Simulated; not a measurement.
Consider BaCeO3.

```
CELL_PARAMETERS angstrom
3.11469 5.39480 0.00000
-3.11469 5.39480 0.00000
0.00000 3.59653 9.98420
ATOMIC_POSITIONS crystal
Ba 0.62500 0.62500 0.12500
Ba 0.12500 0.12500 0.62500
Ba 0.87500 0.87500 0.37500
Ba 0.37500 0.37500 0.87500
Ce 0.00000 0.00000 0.00000
Ce 0.50000 0.50000 0.50000
Ce 0.75000 0.75000 0.75000
Ce 0.25000 0.25000 0.25000
O 0.69945 0.55055 0.62500
O 0.19945 0.05055 0.12500
O 0.55055 0.12500 0.62500
O 0.05055 0.62500 0.12500
O 0.12500 0.69945 0.62500
O 0.62500 0.19945 0.12500
O 0.80055 0.94945 0.87500
O 0.30055 0.44945 0.37500
O 0.94945 0.37500 0.87500
O 0.44945 0.87500 0.37500
O 0.37500 0.80055 0.87500
O 0.87500 0.30055 0.37500
```

Space group R-3c; computed without spin polarisation; no Hubbard U on the f states and no spin–orbit coupling.

Method: DFT PBEsol, scalar-relativistic, plane waves, PAW.

What can the converged valence pseudo-density and electron localisation function tell about the bonding?

Answer. Ba–O (2.65 Å): the density is about 0.28 e/Å³ at the midpoint, with its minimum of 0.25 e/Å³ about 1.5 Å from Ba; the ELF is about 0.15 at the midpoint; a largely ionic contact.

Does the calculation give a band gap?

Answer. It is gapped, with a Kohn–Sham gap of 2.3 eV at the computed k-points (the band edges may lie off the mesh, which would make the gap smaller).

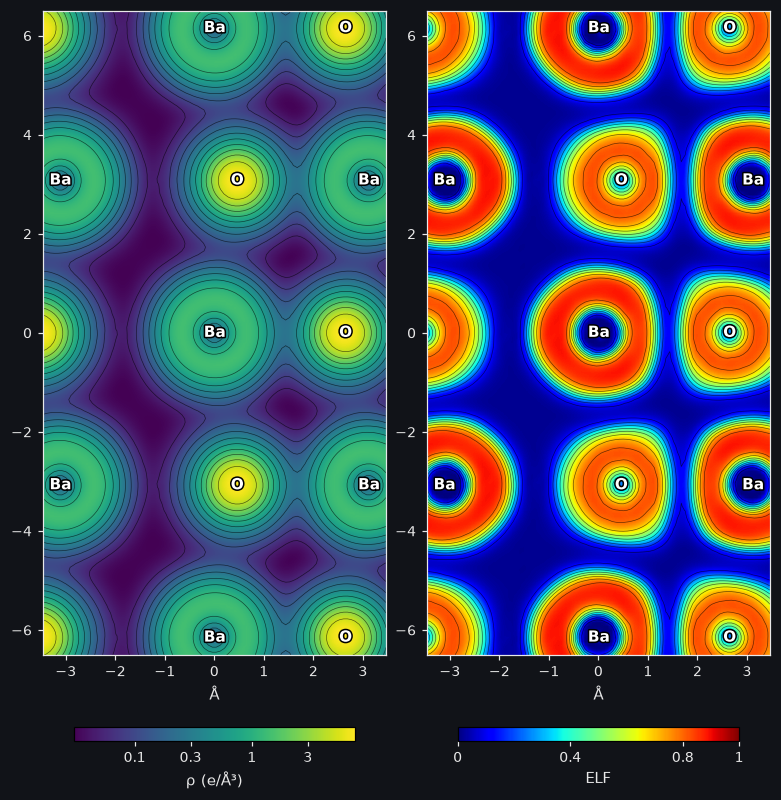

Computed valence pseudo-density and electron localisation function on the (011̄) plane of the calculation cell, in this order. 

In a PAW calculation such maps are meaningful between the atoms, not at the nuclei.

Cost: a run of the PBEsol single point behind this (20 atoms in its input) took 2.4 s (wall time) on 8 threads of Arm Neoverse V1, with a peak memory of 1.1 GiB. Launch command: `dft run input.yaml --threads 8 --pin off --max-ram 14336MiB --backend cpu --events-out ev --progress --plain --runs-dir out`. The host was shared, so the time is rough. The program was a development build.
